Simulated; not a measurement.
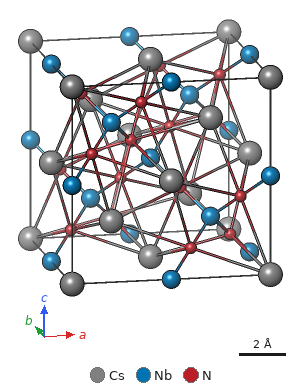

Starting structure of solid CsNbN2 (built on the database structure type). Style: ball-and-stick. Shown: the conventional cell (4 times the calculation's cell), slightly off an axis. Lengths and directions refer to the drawn axes.

The calculation used DFT, PBEsol, plane waves, PAW.

Input
```yaml
crystal:
  lattice:
    - [0.0, 4.4811592912, 4.4811592912]
    - [4.4811592912, 0.0, 4.4811592912]
    - [4.4811592912, 4.4811592912, 0.0]
  atoms:
    - { symbol: Cs, position: [0.25, 0.25, 0.25] }
    - { symbol: Cs, position: [0.0, 0.0, 0.0] }
    - { symbol: Nb, position: [0.75, 0.75, 0.75] }
    - { symbol: Nb, position: [0.5, 0.5, 0.5] }
    - { symbol: "N", position: [0.625, 0.625, 0.625] }
    - { symbol: "N", position: [0.125, 0.625, 0.625] }
    - { symbol: "N", position: [0.625, 0.125, 0.625] }
    - { symbol: "N", position: [0.625, 0.625, 0.125] }
kpoints:
  mp_grid: { grid: [4, 4, 4] }
hamiltonian:
  xc: pbesol
scf:
  occupations: { method: fermi_dirac, width: 0.03 }
relax:
  f_tol: 0.01
  cell: {}
  max_steps: 120
```

Run as
```bash
dft run input.yaml --threads 2 --pin off --max-ram 29491MiB --backend cpu --events-out ev --progress --plain --runs-dir out
```

Where does the relaxation end?

After 3 accepted moves (5 points after the start) the energy has fallen by 7.7 meV per atom. All forces vanish by symmetry, so only the cell relaxes. Pressure: −3.21 GPa at the start and 0.00 GPa at the end. The SCF was repeated twice at an unchanged geometry on a basis and grid sized afresh for the cell, which shifted the energy by 0.9 meV per atom at most. No atom moves by more than 0.005 Å relative to the cell. The volume changes by −3.3 %, with a = b = c 8.962 → 8.861 Å (−1.1 %). Among the contacts that change: Cs1–N5 3.716 → 3.674 Å, Nb3–N5 1.940 → 1.919 Å. The space group stays Fd-3m (No. 227). The run took 9.7 s on 2 threads of AMD EPYC 7R13 Processor (Zen 3), on a shared host, peak memory 0.64 GiB.

The end point in the same view:

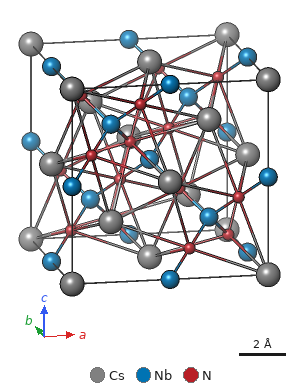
